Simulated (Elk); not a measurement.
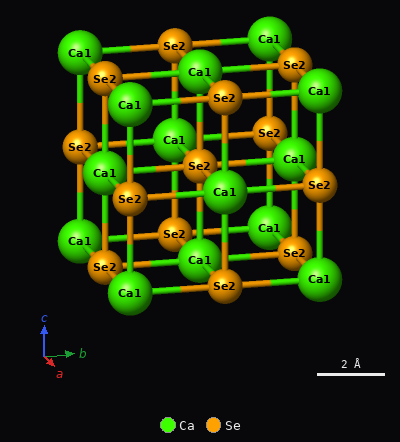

Fig. 1: The structure (ball-and-stick view of the cell 4 times as large as that of the calculation, set on its symmetry axes, seen slightly off an axis; atoms are numbered from 1 in the order of the input). Near neighbours in the crystal (not all of them lie inside the picture): Ca has 6 Se at 2.96 Å; Se has 6 Ca at 2.96 Å.

**Single-point calculation of CaSe**

System: CaSe (Fm-3m, 2 atoms in the cell).
Method: DFT, LDA (Perdew-Wang), all-electron APW+lo, Dirac cores, scalar-relativistic bands; ground state, no spin polarisation (Elk 11.2.3 (patched build)).

The structure derives from an entry of the Crystallography Open Database.

**Input file (elk.in)**
```
tasks
  0

xctype
  3

rgkmax
  7.5

gmaxvr
  14.0

lmaxapw
  9

lmaxo
  7

lmaxi
  2

nrmtscf
  1.5

lradstp
  4

nempty
  5

epspot
  1e-06

epsengy
  0.0001

maxscl
  150

swidth
  0.001

sppath
  './'

avec
  0.00000000000 5.58603042439 5.58603042439
  5.58603042439 0.00000000000 5.58603042439
  5.58603042439 5.58603042439 0.00000000000

atoms
  2
  'Ca.in'
  1
  0.000000000000 0.000000000000 0.000000000000   0.000 0.000 0.000
  'Se.in'
  1
  0.500000000000 0.500000000000 0.500000000000   0.000 0.000 0.000

ngridk
  8 8 8
```

Launched with:
```bash
OMP_NUM_THREADS=1 elk
```

**Standard output**
```
┌─────────────────────────────────┐
│ Elk code version 11.2.3 started │
└─────────────────────────────────┘

┌──────────────────┐
│ Current task : 0 │
└──────────────────┘

┌──────────────────┐
│ Elk code stopped │
└──────────────────┘
```

**INFO.OUT (set-up, first and last loops)**
```
┌─────────────────────────┐
│ Elk code version 11.2.3 │
└─────────────────────────┘

All units are atomic (Hartree, Bohr, etc.)

┌─────────────────────────────────────────────────┐
│ Ground-state run starting from atomic densities │
└─────────────────────────────────────────────────┘

Lattice vectors :
   0.000000000       5.586030424       5.586030424
   5.586030424       0.000000000       5.586030424
   5.586030424       5.586030424       0.000000000

Reciprocal lattice vectors :
 -0.5624016367      0.5624016367      0.5624016367
  0.5624016367     -0.5624016367      0.5624016367
  0.5624016367      0.5624016367     -0.5624016367

Unit cell volume      :    348.6100362
Brillouin zone volume :   0.7115406548

Muffin-tin inner radius fraction :   0.1000000000E-01

Nuclei treated as point charges

Species : 1 (Ca)
 parameters loaded from : Ca.in
 name : calcium
 nuclear charge    :   -20.00000000
 electronic charge :    20.00000000
 atomic mass :    73057.72475
 muffin-tin radius :    2.400000000
 number of radial points in muffin-tin :    749
 inner part over the whole radius :   0.9308638055E-02
 number on inner part of muffin-tin    :    529
 approximate nuclear radius :   0.6614485811E-04
 number of mesh points to nuclear radius :    255
 atomic positions (lattice), magnetic fields (Cartesian) :
  1 :   0.00000000  0.00000000  0.00000000    0.00000000  0.00000000  0.00000000

Species : 2 (Se)
 parameters loaded from : Se.in
 name : selenium
 nuclear charge    :   -34.00000000
 electronic charge :    34.00000000
 atomic mass :    143935.2749
 muffin-tin radius :    2.400000000
 number of radial points in muffin-tin :    749
 inner part over the whole radius :   0.9387326808E-02
 number on inner part of muffin-tin    :    533
 approximate nuclear radius :   0.7785908700E-04
 number of mesh points to nuclear radius :    271
 atomic positions (lattice), magnetic fields (Cartesian) :
  1 :   0.50000000  0.50000000  0.50000000    0.00000000  0.00000000  0.00000000

Total number of atoms per unit cell :    2
Total muffin-tin volume :    115.8116716
 ratio of muffin-tin to unit cell volume :   0.3322098034

Spin treatment :
 spin-unpolarised

Number of Bravais lattice symmetries :   48
Number of crystal symmetries         :   48
Crystal has inversion symmetry
Real symmetric eigensolver will be used

k-point grid :      8     8     8
k-point offset :    0.000000000       0.000000000       0.000000000
k-point set is reduced with full crystal symmetry group
Total number of k-points :       29

Muffin-tin radius times maximum |G+k| :    7.500000000
 using average radius
Maximum |G+k| for APW functions       :    3.125000000
Maximum (1/2)|G+k|²                   :    4.882812500
Maximum |G| for potential and density :    14.00000000
Constant for pseudocharge density :    8
 order of it for each species :   15  15
 order of it for pair densities of each species (exact exchange by exxq0 0: 16) :   11  11
Radial integration step length :    4

G-vector grid sizes :     36    36    36
Number of G-vectors :    16265

Maximum angular momentum used for
 APW functions            :    9
 outer part of muffin-tin :    7
 inner part of muffin-tin :    2

Total nuclear charge    :   -54.00000000
Total core charge       :    28.00000000
Total valence charge    :    26.00000000
Total excess charge     :    0.000000000
Total electronic charge :    54.00000000

Effective Wigner radius, rₛ :    1.155098905

Number of empty states         :     10
Total number of valence states :     24
Total number of core states    :     28

Third-order local-orbitals added for an l without core states : T
Total number of local-orbitals :     38

Exchange-correlation functional :      3     0     0
 Perdew-Wang/Ceperley-Alder, Phys. Rev. B 45, 13244 (1992)
 gradient requirement :    0
 local density approximation (LDA)

Smearing type :    3
 Fermi-Dirac
Smearing width :   0.1000000000E-02
Effective electronic temperature (K) :    315.7750248

Mixing type :    3
 Broyden mixing, J. Phys. A: Math. Gen. 17, L317 (1984)

Kohn-Sham potential initialised from atomic data

┌──────────────────────────────┐
│ Self-consistent loop started │
└──────────────────────────────┘

┌─────────────────┐
│ Loop number : 1 │
└─────────────────┘

Energies :
 Fermi                       :     0.44850278357176E-01
 sum of occupied eigenvalues :     -1805.5803526234
 electron kinetic            :      3167.6965578732
 core electron kinetic       :      2913.4878687708
 Coulomb                     :     -6154.5730904399
 Coulomb potential           :     -4808.6969608753
 nuclear-nuclear             :     -385.60844891449
 electron-nuclear            :     -6736.5836079266
 Hartree                     :      967.61896640117
 Madelung                    :     -3750.2246100022
 xc potential                :     -164.57994962134
 exchange                    :     -114.77293980226
 correlation                 :     -4.6842355840836
 electron entropic           :    -0.19611913477041E-11
 total energy                :     -3106.3337079530

Charges :
 core                        :    28.00000000
 valence                     :    26.00000000
 interstitial                :    3.126089008
 muffin-tins (core leakage)
  species : 1 (Ca)
   atom 1                    :    18.12224718     ( -0.7288298214E-06)
  species : 2 (Se)
   atom 1                    :    32.75166382     (  0.5991696851E-04)
 total in muffin-tins        :    50.87391099
 total calculated charge     :    53.99978340
 total charge                :    54.00000000
 error                       :   0.2165987948E-03

[... loops left out ...]

┌──────────────────┐
│ Loop number : 15 │
└──────────────────┘

Energies :
 Fermi                       :     0.15227966764549
 sum of occupied eigenvalues :     -1800.0896180466
 electron kinetic            :      3167.7814405402
 core electron kinetic       :      2913.7266610663
 Coulomb                     :     -6154.3822068962
 Coulomb potential           :     -4809.7458286701
 nuclear-nuclear             :     -385.60844891449
 electron-nuclear            :     -6735.1569129032
 Hartree                     :      966.38315492156
 Madelung                    :     -3749.5092925611
 xc potential                :     -158.12522991661
 exchange                    :     -114.73318991641
 correlation                 :     -4.6818703450337
 electron entropic           :    -0.19591300963045E-11
 total energy                :     -3106.0158266175

Charges :
 core                        :    28.00000000
 valence                     :    26.00000000
 interstitial                :    3.242839535
 muffin-tins (core leakage)
  species : 1 (Ca)
   atom 1                    :    18.16441306     ( -0.7289246806E-06)
  species : 2 (Se)
   atom 1                    :    32.59274740     (  0.5917821937E-04)
 total in muffin-tins        :    50.75716046
 total calculated charge     :    53.99978671
 total charge                :    54.00000000
 error                       :   0.2132896233E-03

┌──────────────────────────────┐
│ Self-consistent loop stopped │
└──────────────────────────────┘

Wrote STATE.OUT
```

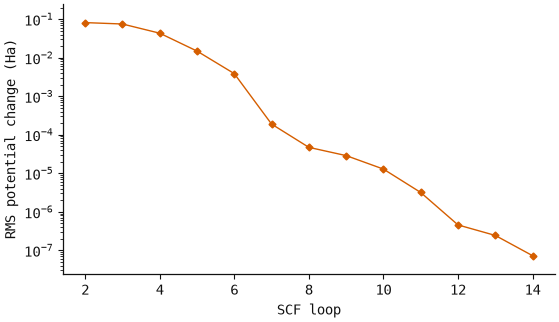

Fig. 2: Convergence of the self-consistent field: RMS potential change against the SCF loop. The residual falls at every step.

**Summary**

| quantity | value |
| --- | --- |
| outcome | converged |
| space group (tolerance 0.01 Å) | Fm-3m (225) |
| total energy | −3106.015827 hartree |
| Fermi energy | 0.152280 hartree |
| gap on the k-point mesh | 1.88 eV |
| hardware | 1 thread of Arm Neoverse V1, 112 GiB of memory available, shared host |
| wall time | 11 s |
| peak memory | 0.07 GiB |
